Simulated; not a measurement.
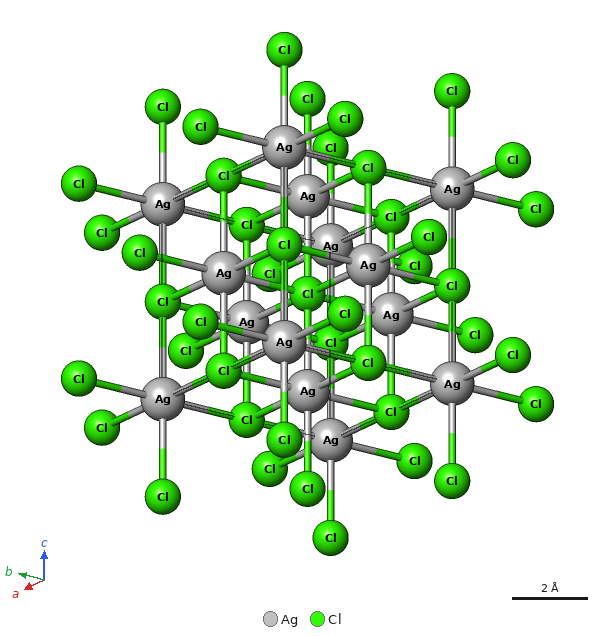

Ball-and-stick model, viewed from a general direction. The parallelepiped is the conventional unit cell. A few atoms beyond the faces are included.

AgCl, space group Fm-3m (No. 225), a = 5.55 Å, b = 5.55 Å, c = 5.55 Å, α = 90.00°, β = 90.00°, γ = 90.00°.

Method used: unnamed code, DFT, PBE, plane waves, PAW. It ran with plane waves up to 420 eV, k-points about 0.33 Å⁻¹ apart, no spin polarisation.

### Does it come out as a metal, or with a gap?

A semiconductor at this level, with a gap of 0.91 eV, indirect; the smallest direct gap is 3.23 eV.

### How large is ε∞?

ε∞ averages 5.1.

The initial geometry was a structure listed in the Materials Project. Earlier steps of the study may have refined or changed the cell and positions. An electronic-structure calculation with the program was run on it.

Timing: the run behind this (2 atoms in its input) needed 18 s of wall time on 2 threads of AMD EPYC 7R13 (Zen 3), with a peak memory of 0.44 GiB. The host was shared, so the time is rough. The program was a development build.
